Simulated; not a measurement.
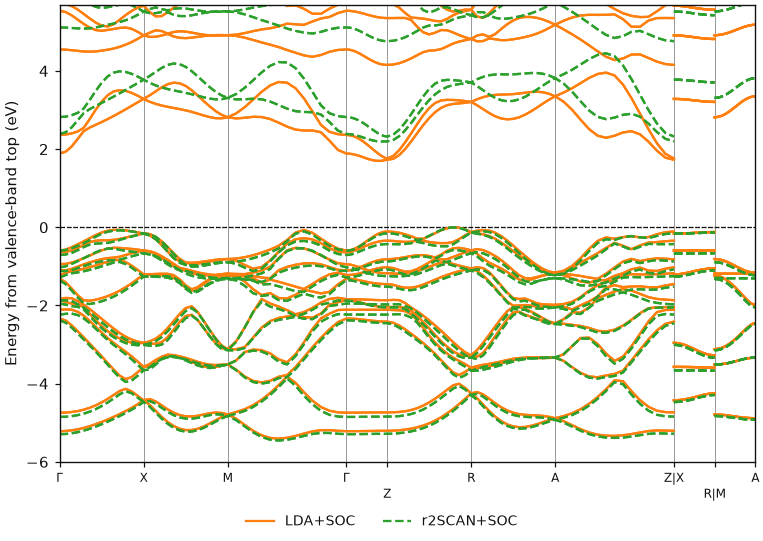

Band structures of BiOBr, space group P4/nmm (No. 129), 6 atoms in the cell (a = 3.916 Å, c = 8.077 Å (tetragonal axes)), by two methods on the same cell. Each is counted from its own valence-band top.

What changes from one method to the other?

LDA+SOC gives a gap of 1.70 eV along the path and r2SCAN+SOC gives a gap of 2.20 eV along the path. Over the top 3 filled bands the two differ by 0.04 eV on average.

Settings. LDA+SOC: built-in PAW, spin-orbit coupling, no magnetisation, 5×5×3 k mesh, 420 eV cutoff, Fermi-Dirac smearing of 0.05 eV. r2SCAN+SOC: built-in PAW, spin-orbit coupling, no magnetisation, 5×5×3 k mesh, 500 eV cutoff, Fermi-Dirac smearing of 0.05 eV.

Bands are joined in order of energy. The PAW data sets were made with another functional. LDA, GGA and most meta-GGA functionals understate gaps.

Of two timed runs behind this (inputs of 6 atoms), the shorter took 1.7 min of wall time and the longer 3.8 min, on 2 threads of AMD EPYC 9R45 (Zen 5) or Arm Neoverse V1. The hosts were shared with other jobs. The program was a development build.
